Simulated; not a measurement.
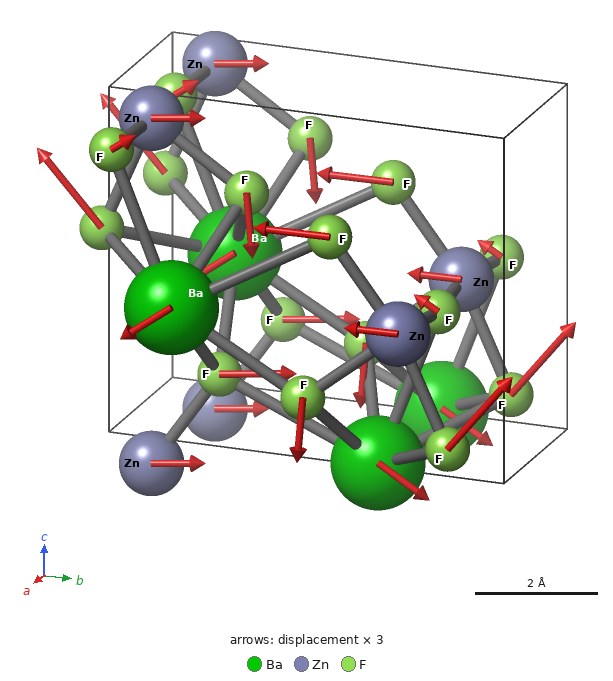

This is a relaxation of solid BaZnF4 (set up in Cmc2_1). The starting structure is drawn; red arrows show the displacements (the part carried along by the change of the cell is left out), 3 times their true length.

The picture is a ball-and-stick view of the cell of the calculation, repeated 2 × 1 × 1 with one cell outlined, seen slightly off an axis.

The start goes back to a measured structure.

Level of theory: DFT, PAW plane waves, r2SCAN.

Input
```yaml
crystal:
  lattice:
    - [4.167811, 0.0, 0.0]
    - [2.083905, -7.223864, 0.0]
    - [0.0, 0.0, -5.804933]
  atoms:
    - { symbol: Ba, position: [0.85239, 0.29522, 0.5391] }
    - { symbol: Ba, position: [0.14761, 0.70478, 0.0391] }
    - { symbol: Zn, position: [0.41293, 0.17414, 0.0] }
    - { symbol: Zn, position: [0.58707, 0.82586, 0.5] }
    - { symbol: F, position: [0.3015, 0.397, 0.7991] }
    - { symbol: F, position: [0.6985, 0.603, 0.2991] }
    - { symbol: F, position: [0.3331, 0.3338, 0.2699] }
    - { symbol: F, position: [0.6669, 0.6662, 0.7699] }
    - { symbol: F, position: [0.4712, 0.0576, 0.6745] }
    - { symbol: F, position: [0.5288, 0.9424, 0.1745] }
    - { symbol: F, position: [0.9228, 0.1544, 0.9868] }
    - { symbol: F, position: [0.0772, 0.8456, 0.4868] }
  symmetry: { tolerance: 0.0003 }
kpoints:
  mp_grid: { grid: [5, 5, 3], shift: [0, 0, 0] }
magnetization:
  spin_polarized: false
scf:
  occupations: { method: fermi_dirac, width: 0.0324 }
  lower_state_search: "off"
hamiltonian:
  pseudopotentials: { kind: paw }
  xc: r2scan
basis:
  ecutwfc: 500
  fft_grid_basis: typed
relax:
  max_steps: 80
  cell: { p_target: 20.0 }
  f_tol: 0.03
output:
  forces: true
  stress: true
  eigenvalues: true
  populations: true
  elf: true
  write_potential: true
  volumetric_format: npy
  dos:
    e_range: [-12, 8]
    de: 0.05
    projected: { site_lists: { Ba: [Ba], F: [F], Zn: [Zn] } }
  bader: false
checkpoint:
  read: saved_state
```

Run as
```bash
dft run input.yaml --threads 2 --pin off --max-ram 3584MiB --backend cpu --events-out ev --progress --plain --runs-dir out
```

Atoms of which element are displaced furthest, and by how much?

Fluorine: up to 0.56 Å, against 0.35 Å for barium.

Describe the change and its energy.

The largest moves relative to the cell, 0.56 Å, are those of F9 and F10. F9 goes along [1 −2 3]. Largest moves by element: F 0.56 Å, Ba 0.35 Å, Zn 0.31 Å. The volume changes by −19.4 %, with a 4.168 → 4.049 Å (−2.9 %), b 7.518 → 6.695 Å (−11.0 %), c 5.805 → 5.451 Å (−6.1 %), γ 73.9° → 72.4°. Near-neighbour distances that change, for instance: Ba1–F10 3.914 → 2.913 Å, Ba1–F11 3.364 → 2.765 Å, Ba1–F12 3.262 → 2.715 Å, Ba1–F8 2.996 → 2.672 Å. New near contacts form: Ba1–F10 (3.91 → 2.91 Å), Ba2–F9 (3.91 → 2.91 Å). Among the angles between lasting bonds that change: Zn3–F10–Zn4 145.2° → 180.0°, Ba2–F12–Ba2 141.0° → 160.5°, Ba2–F10–Zn3 112.2° → 94.0°. The space group (tolerance 0.01 Å) goes from Cmc2_1 (No. 36) to Cmcm (No. 63). Over 8 accepted moves (10 points after the start) the energy rises by 150 meV per atom. With the target pressure of 20 GPa, the enthalpy E + pV changes by −203 meV per atom. The largest force component goes from 0.17 to 0.0011 eV/Å. Pressure: 1.96 GPa at the start and 19.99 GPa at the end. At 2 points the geometry stayed and the basis and grid were re-selected for the new cell (energy shift of 2.8 meV per atom at most each time). The run took 6.5 min on 2 threads of Arm Neoverse V1, on a shared host, peak memory 0.84 GiB.
